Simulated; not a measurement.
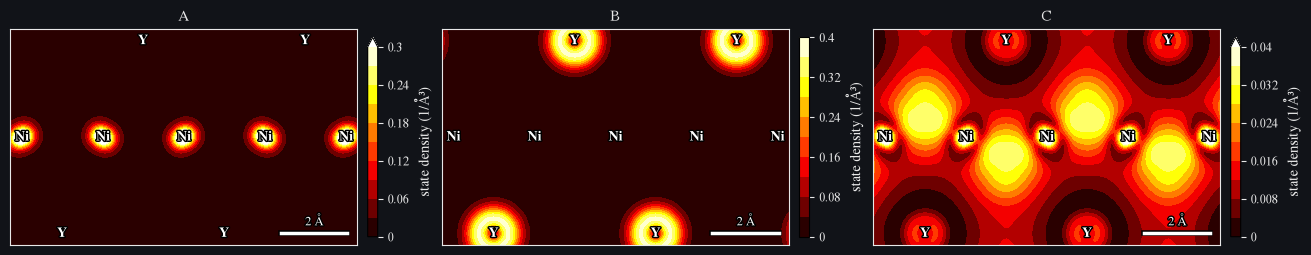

YNi$_{5}$: densities of the states in three energy windows, on the (011) plane of the conventional cell.

Space group P6/mmm; the calculation finds a residual pressure of about −7 GPa at this fixed cell; spin-polarised. Net moment 1.5 μB in the 6-atom cell of the calculation; other magnetic orders weren't tried.

All numbers below come from DFT PBEsol, scalar-relativistic, plane waves, PAW.

Core electrons are frozen (PAW), so the fields are smoothed inside the atomic spheres.

```
Y Ni
1.0
     4.88000    0.00000    0.00000
    -2.44000    4.22620    0.00000
     0.00000    0.00000    3.98000
Y Ni
1 5
Direct
  0.00000 0.00000 0.00000
  0.50000 0.00000 0.50000
  0.50000 0.50000 0.50000
  0.00000 0.50000 0.50000
  0.33333 0.66667 0.00000
  0.66667 0.33333 0.00000
```

The windows, about the Fermi level, are −22.02 to −21.80 eV, −8.0 to −5.3 eV and −5.3 to −2.6 eV. Which panel shows which?

Answer. Panel A: −5.3 to −2.6 eV, the middle third of the occupied valence band, mainly Ni 3d (75 %) and Ni 4s (15 %).
Panel B: −22.02 to −21.80 eV, a separate group of bands (semicore or deep states), mainly Y 4p (over 95 %).
Panel C: −8.0 to −5.3 eV, the lower third of the occupied valence band, mainly Ni 4s (75 %), Y 5s (10 %) and Ni 3d (10 %).
The characters are Löwdin shares on a minimal set of atomic orbitals.

Of two timed runs behind this (inputs of 6 atoms), the shorter needed 19 s of wall time and the longer 50 s, on 2 threads of Arm Neoverse V2. Launch command: `dft run input.yaml --threads 2 --pin off --max-ram 4096MiB --backend cpu --events-out ev --progress --plain --runs-dir out`. The hosts were shared, so the times are rough. The program was a development build.
